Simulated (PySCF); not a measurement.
## Sb: 7 runs along one coordinate

System: Sb (1 atom in the cell).
Method: Kohn-Sham DFT of a periodic cell in Gaussian orbitals, LDA, DZVP-MOLOPT-SR/GTH-PBE, no spin polarisation (PySCF 2.14.0).

The 7 runs differ only in the geometry, by an even scaling of the cell at fixed fractional positions. The structure derives from an entry of the Crystallography Open Database.

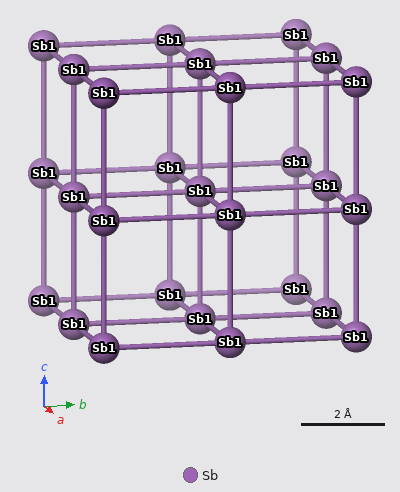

Figure 1. The structure of run 4 (ball-and-stick view of the cell of the calculation, repeated 2 × 2 × 2, seen slightly off an axis; atoms are numbered from 1 in the order of the input). An atom can appear more than once, as a periodic image.

## The input of run 4
```python
import json
import numpy as np
from pyscf.pbc import gto, scf, dft, df

cell = gto.Cell()
cell.basis = 'DZVP-MOLOPT-SR-GTH-q5'
cell.pseudo = 'GTH-PBE-q5'
cell.fromfile('POSCAR', format='poscar')
cell.ke_cutoff = 50  # hartree
cell.exp_to_discard = 0.02
cell.precision = 1e-08
cell.space_group_symmetry = True
cell.symmorphic = False
cell.max_memory = 5040  # MB
cell.verbose = 4
cell.build()

res = {}
kpts = cell.make_kpts([8, 8, 8], space_group_symmetry=True, time_reversal_symmetry=True)
cell.space_group_symmetry = False  # the mesh holds the operations; no search on the supercells of the integral code
mf = dft.KRKS(cell, kpts, xc='LDA_X,LDA_C_PW')
mf = mf.multigrid_numint()
mf = mf.smearing(sigma=0.00183747, method='fermi')  # hartree
mf.conv_tol = 1e-07
mf.max_cycle = 60

mf.kernel()
res.update(converged=bool(mf.converged), e_tot=mf.e_tot, nelec=cell.nelectron, nao=cell.nao, mesh=list(map(int, cell.mesh)), a=cell.lattice_vectors().tolist(), coords=cell.atom_coords().tolist(),
           mo_energy=[np.real(x).tolist() for x in mf.mo_energy], mo_occ=[np.real(x).tolist() for x in mf.mo_occ])
res.update(e_free=mf.e_free, e_zero=mf.e_zero)
res.update(kpts=kpts.kpts_scaled_ibz.tolist(), weights=kpts.weights_ibz.tolist())
res['parts'] = {k: float(np.real(v)) for k, v in mf.scf_summary.items() if np.isscalar(v)}
json.dump(res, open('results.json', 'w'))
if not mf.converged:
    raise SystemExit('SCF not converged')

print('levels (eV)')
for i, kp in enumerate(res['kpts'][:40]):
    print('k %7.4f %7.4f %7.4f  ' % tuple(kp), ' '.join('%.3f' % (x * 27.211386) for x in res['mo_energy'][i][:8]))

mf = mf.to_khf()  # unfold to the whole mesh
kpts = mf.kpts
# Mulliken populations
dm, s = np.asarray(mf.make_rdm1()), np.asarray(mf.get_ovlp())
sites = cell.aoslice_by_atom()[:, 2:]
tot = np.einsum('kij,kji->i', dm, s).real / len(kpts)
res['mulliken'] = [cell.atom_charge(i) - tot[a0:a1].sum() for i, (a0, a1) in enumerate(sites)]
print('Mulliken charges', np.round(res['mulliken'], 5))
res['done'] = True
json.dump(res, open('results.json', 'w'))
```

## File POSCAR of run 4
```
Sb
1.0
    3.1600000000      0.0000000000      0.0000000000
    0.0000000000      3.1600000000      0.0000000000
    0.0000000000      0.0000000000      3.1600000000
Sb
1
Direct
    0.0000000000      0.0000000000      0.0000000000
```

Command:
```bash
OMP_NUM_THREADS=4 python -u run.py > log
```

Run 2 differs from it as follows:
```diff
-    3.1600000000      0.0000000000      0.0000000000
-    0.0000000000      3.1600000000      0.0000000000
-    0.0000000000      0.0000000000      3.1600000000
+    3.1172920620      0.0000000000      0.0000000000
+    0.0000000000      3.1172920620      0.0000000000
+    0.0000000000      0.0000000000      3.1172920620
```

## Results, with one run withheld

| run | volume per atom (Å³) | free energy per atom, from the lowest run given (meV) |
| --- | --- | --- |
| 1 | 29.661 | 0.00 |
| 2 | 30.292 | ? |
| 3 | 30.923 | 1.39 |
| 4 | 31.554 | 8.89 |
| 5 | 32.186 | 20.25 |
| 6 | 32.817 | 35.05 |
| 7 | 33.448 | 52.89 |

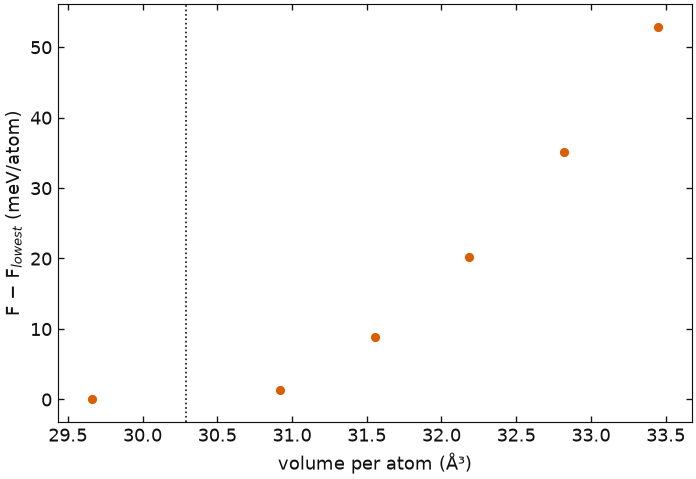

Figure 2. Free energy per atom of the runs given; the dotted line marks run 2.

Fit the runs given and predict run 2.

A cubic polynomial in V^(−2/3) (the Birch–Murnaghan form), fitted to the 6 runs given, misses them by at most 0.01 meV per atom. With x = V^(−2/3) − 0.09979 Å⁻², it reads F = 11.557 − 7944 x + 1.1673e+06 x² + 3.7889e+06 x³ (meV per atom). At run 2 it gives −1.75 meV per atom, and the run itself gives −1.75. The fit has its minimum at 30.191 Å³ per atom, where V d²F/dV² gives 60.5 GPa: the bulk modulus at this level, since symmetry fixes the shape and the positions.

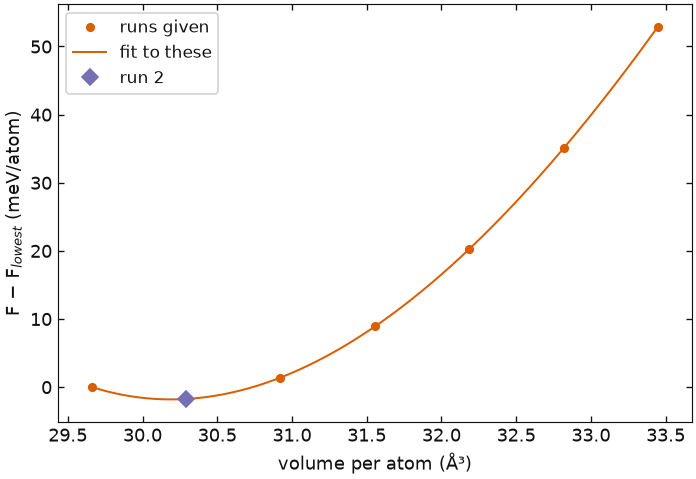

Figure 3. The fit and the withheld run.

## Output, shortened to warnings, some set-up lines, iterations and results (run 2)
```
k-points in IBZ                         weights
[...]
cycle= 1 E= -5.51891862298939  delta_E= -0.093  |g|= 0.168  |ddm|= 12.2
cycle= 2 E= -5.52002158923231  delta_E= -0.0011  |g|= 0.0318  |ddm|= 2.19
cycle= 3 E= -5.52005949728435  delta_E= -3.79e-05  |g|= 8.39e-05  |ddm|= 0.306
cycle= 4 E= -5.52005949286481  delta_E= 4.42e-09  |g|= 2.54e-06  |ddm|= 0.000545
    sigma = 0.00183747  Optimized mu = 0.239669709624  entropy = 0.146728539244
nelec by numeric integration = 4.999999999908393
    Total E(T) = -5.52005949306716  Free energy = -5.52032910235617  E0 = -5.52019429771166
Extra cycle  E= -5.52005949306716  delta_E= -2.02e-10  |g|= 4.66e-07  |ddm|= 2.56e-05
converged SCF energy = -5.52005949306716
levels (eV)
k  0.0000  0.0000  0.0000   -5.616 9.924 9.924 9.924 14.043 14.043 26.837 28.481
k  0.5000  0.0000  0.0000   -3.254 1.021 11.889 11.889 15.977 19.376 19.376 20.362
k  0.5000  0.5000  0.0000   -0.742 3.108 3.108 10.051 13.818 20.724 21.341 21.341
k  0.5000  0.5000  0.5000   2.070 5.065 5.065 5.065 12.033 12.033 12.033 36.490
k  0.6250  0.0000  0.0000   -3.844 2.135 11.485 11.485 15.658 18.875 20.317 20.317
k  0.6250  0.5000  0.0000   -1.399 2.648 4.287 10.926 13.430 19.861 21.018 22.309
k  0.6250  0.5000  0.5000   1.263 4.653 4.653 6.391 11.714 12.964 12.964 33.170
k  0.6250  0.6250  0.0000   -2.024 3.646 3.959 11.822 13.035 19.280 21.934 21.980
k  0.6250  0.6250  0.5000   0.539 4.226 5.611 6.240 12.542 12.672 13.929 31.938
k  0.6250  0.6250  0.6250   -0.135 5.196 5.196 5.970 13.506 13.556 13.556 31.603
k  0.7500  0.0000  0.0000   -4.769 4.596 10.726 10.726 14.943 17.236 21.697 22.731
k  0.7500  0.5000  0.0000   -2.380 1.836 6.795 12.688 13.234 18.420 20.291 24.694
k  0.7500  0.5000  0.5000   0.188 3.896 3.896 8.984 10.987 15.373 15.373 27.733
k  0.7500  0.6250  0.0000   -2.979 2.956 6.305 12.284 14.036 18.223 21.203 24.171
k  0.7500  0.6250  0.5000   -0.489 3.448 5.075 8.535 11.834 14.993 16.358 27.096
k  0.7500  0.6250  0.6250   -1.128 4.435 4.775 8.054 12.728 15.914 15.959 26.540
k  0.7500  0.7500  0.0000   -3.912 5.233 5.647 11.527 15.481 18.144 23.276 23.321
k  0.7500  0.7500  0.5000   -1.484 2.648 7.223 8.083 13.756 14.634 18.752 25.112
k  0.7500  0.7500  0.6250   -2.096 3.770 6.800 7.523 14.794 15.374 18.284 24.839
k  0.7500  0.7500  0.7500   -3.041 6.027 6.027 6.810 16.889 17.616 17.616 24.154
k  0.8750  0.0000  0.0000   -5.408 7.638 10.137 10.137 14.294 15.865 19.875 25.975
k  0.8750  0.5000  0.0000   -3.041 1.234 9.807 12.102 16.411 17.190 19.632 22.030
k  0.8750  0.5000  0.5000   -0.508 3.316 3.316 10.315 11.958 18.718 18.718 23.032
k  0.8750  0.6250  0.0000   -3.631 2.350 9.327 11.697 16.286 17.701 20.560 21.000
k  0.8750  0.6250  0.5000   -1.169 2.859 4.496 11.176 11.507 18.348 19.620 22.419
k  0.8750  0.6250  0.6250   -1.797 3.854 4.174 11.012 12.079 19.153 19.253 21.927
k  0.8750  0.7500  0.0000   -4.555 4.810 8.488 10.939 15.738 18.243 20.730 22.952
k  0.8750  0.7500  0.5000   -2.153 2.049 6.994 10.702 13.454 17.639 20.745 22.190
k  0.8750  0.7500  0.6250   -2.755 3.170 6.511 10.201 14.340 18.399 20.428 21.751
[...]
```

Cost: 7 timed runs behind this needed 7.6 to 8 s of wall time each (median 7.9 s), on 4 threads of Arm Neoverse V1. The hosts were shared with other jobs, which can slow a run.
